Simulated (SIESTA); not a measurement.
# A series of single points on TiAl3

System: TiAl3 (Pm-3m, 4 atoms in the cell).
Method: Kohn-Sham DFT of a periodic cell, PBEsol, PseudoDojo 0.4 standard, converted to PSML, no spin polarisation (SIESTA 5.4.2).

The 7 runs differ only in the geometry, by an even scaling of the cell at fixed fractional positions. The structure derives from a Materials Project entry.

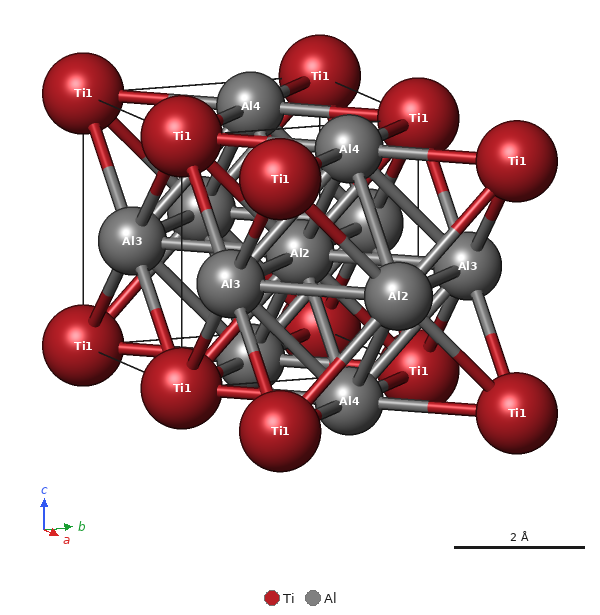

Figure 1. The structure of run 4 (ball-and-stick view of the cell of the calculation, repeated 2 × 1 × 1, seen slightly off an axis; atoms are numbered from 1 in the order of the input). An atom can appear more than once, as a periodic image.

## Input of run 4
```
SystemName                      TiAl3
SystemLabel                     TiAl3
NumberOfSpecies                 2
NumberOfAtoms                   4
%block ChemicalSpeciesLabel
  1  22 Ti
  2  13 Al
%endblock ChemicalSpeciesLabel

LatticeConstant                 1.0 Ang
%block LatticeVectors
     3.9556712500     0.0000000000     0.0000000000
     0.0000000000     3.9556712500     0.0000000000
     0.0000000000     0.0000000000     3.9556712500
%endblock LatticeVectors
AtomicCoordinatesFormat         Fractional
%block AtomicCoordinatesAndAtomicSpecies
     0.0000000000     0.0000000000     0.0000000000  1  Ti
     0.0000000000     0.5000000000     0.5000000000  2  Al
     0.5000000000     0.0000000000     0.5000000000  2  Al
     0.5000000000     0.5000000000     0.0000000000  2  Al
%endblock AtomicCoordinatesAndAtomicSpecies

%block kgrid.MonkhorstPack
    7   0   0  0.0
    0   7   0  0.0
    0   0   7  0.0
%endblock kgrid.MonkhorstPack
XC.Functional                   GGA
XC.Authors                      PBEsol
PAO.BasisSize                   DZP
PAO.EnergyShift                 0.003 Ry
Mesh.Cutoff                     800 Ry
OccupationFunction              FD
ElectronicTemperature           0.05 eV
MaxSCFIterations                120
SCF.MustConverge                false
SCF.Mixer.Method                Pulay
SCF.Mixer.Weight                0.25
SCF.Mixer.History               8
SCF.DM.Tolerance                5.0e-05
SCF.H.Tolerance                 1.0e-03 eV
WriteForces                     true
Charge.Mulliken                 end
%block PAO.Basis
  Ti 5
  n=3 0 2
    3.151 0.000
  n=4 0 2
    8.703 0.000
  n=3 1 2
    3.568 0.000
  n=4 1 1
    8.703
  n=3 2 2
    6.267 0.000
%endblock PAO.Basis
```

Command:
```bash
siesta TiAl3.fdf > TiAl3.out 2>&1
```

Lattice vectors (Å) and fractional positions of run 4:
```
   3.955671    0.000000    0.000000
   0.000000    3.955671    0.000000
   0.000000    0.000000    3.955671
Ti  0.000000  0.000000  0.000000
Al  0.000000  0.500000  0.500000
Al  0.500000  0.000000  0.500000
Al  0.500000  0.500000  0.000000
```

Run 5 differs from it as follows:
```diff
-     3.9556712500     0.0000000000     0.0000000000
-     0.0000000000     3.9556712500     0.0000000000
-     0.0000000000     0.0000000000     3.9556712500
+     3.9818685118     0.0000000000     0.0000000000
+     0.0000000000     3.9818685118     0.0000000000
+     0.0000000000     0.0000000000     3.9818685118
```

## Results, with one run withheld

```tsv
run	volume per atom (Å³)	free energy per atom, from the lowest run given (meV)	pressure (GPa)
1	14.545	21.57	8.00
2	14.855	9.08	5.01
3	15.164	2.07	2.32
4	15.474	0.00	−0.10
5	15.783	?	?
6	16.093	8.76	−4.26
7	16.402	18.73	−6.01
```

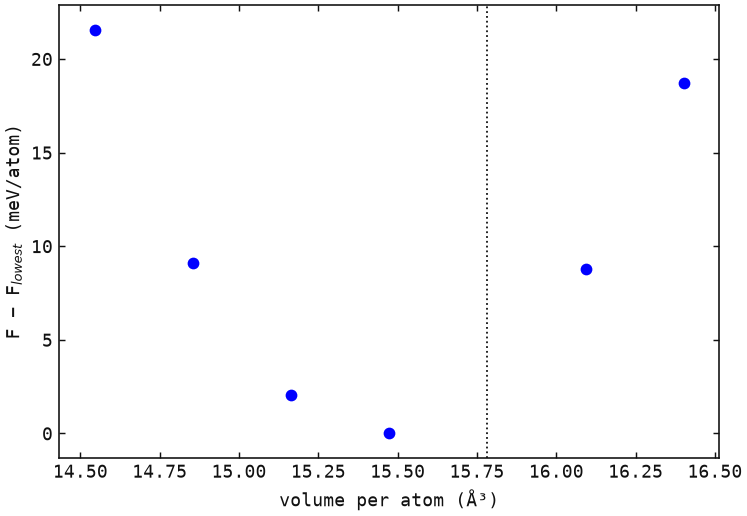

Figure 2. Free energy per atom of the runs given; the dotted line marks run 5.

What should run 5 give?

A cubic polynomial in V^(−2/3) (the Birch–Murnaghan form), fitted to the 6 runs given, misses them by at most 0.01 meV per atom. With x = V^(−2/3) − 0.16156 Å⁻², it reads F = 0.075672 + 395.81 x + 4.8272e+05 x² + 2.7746e+05 x³ (meV per atom). At run 5 it gives 2.37 meV per atom, and the run itself gives 2.38. The slope of the fit gives a pressure −dF/dV of −2.30 GPa there, and the run prints −2.29 GPa. The fit has its minimum at 15.458 Å³ per atom, where V d²F/dV² gives 115 GPa: the bulk modulus at this level, since symmetry fixes the shape and the positions.

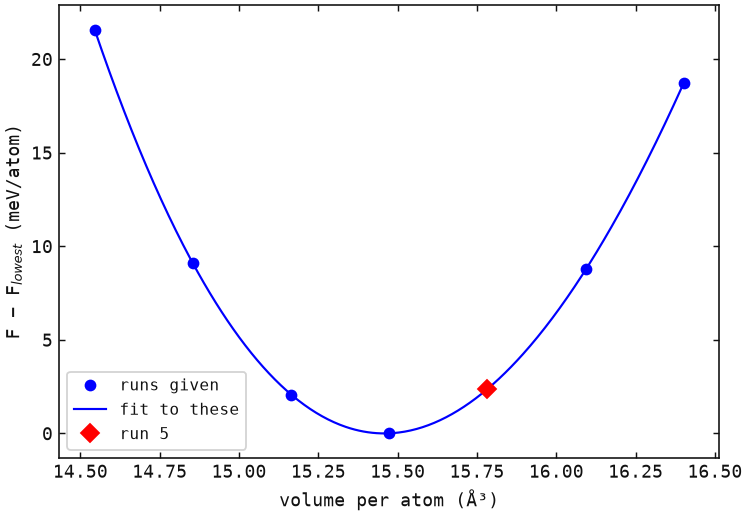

Figure 3. The fit and the withheld run.

## Some lines of the output (run 5)
```
[...]
outcell: Cell volume (Ang**3)        :     63.1336
stepf: Fermi-Dirac step function
siesta: Etot    =     -1803.268378
siesta: FreeEng =     -1803.292007
        iscf     Eharris(eV)        E_KS(eV)     FreeEng(eV)     dDmax    Ef(eV) dHmax(eV)
siesta: E_KS(eV) =            -1804.1725
siesta: E_KS - E_eggbox =     -1804.1725
siesta: Etot    =     -1804.172530
siesta: FreeEng =     -1804.197121
siesta:         Fermi =      -6.145197
siesta: Cell volume =         63.133628 Ang**3
    Orbital volume contribution        =           6.984124 eV
```

Notes: Points of doubt noted for this run: mulliken charges of long orbitals. With a small basis of atomic orbitals these values can differ much from converged plane-wave results.

Cost: 7 timed runs behind this (PBEsol single point; inputs of 4 atoms) took 3.3 to 4.2 min of wall time each (median 3.8 min), on one thread of Intel Xeon 6975P-C (Granite Rapids). The hosts were shared with other jobs.
